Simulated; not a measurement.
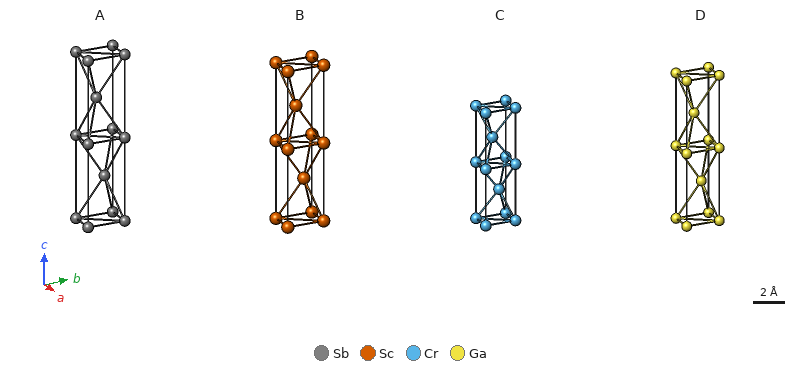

One structure type (space group P6_3/mmc for the parent) with different elements on its sites, each relaxed in cell and atoms to zero pressure (within 0.1 GPa). Style: ball-and-stick. Shown: the cell of the calculation, slightly off an axis.

Level of theory: DFT PBE+D3(BJ), scalar-relativistic, plane waves, PAW. Settings: plane-wave cutoff 420 eV; occupations gaussian; smearing width 0.1 eV; no spin polarisation. The k-mesh is chosen for each cell (12×12×4, 18×18×6, 18×18×4).

### Give the formulas, and rank the crystals by volume per atom, smallest first.

C = Cr (11.6 Å³), D = Ga (18.0 Å³), B = Sc (23.4 Å³), A = Sb (26.1 Å³).

Run times: 4 of the runs behind this (PBE+D3(BJ) cell relaxation; inputs of 4 atoms) took 19 to 61 s of wall time each, on one thread of Arm Neoverse V2. The hosts were shared, and the program was a development build.
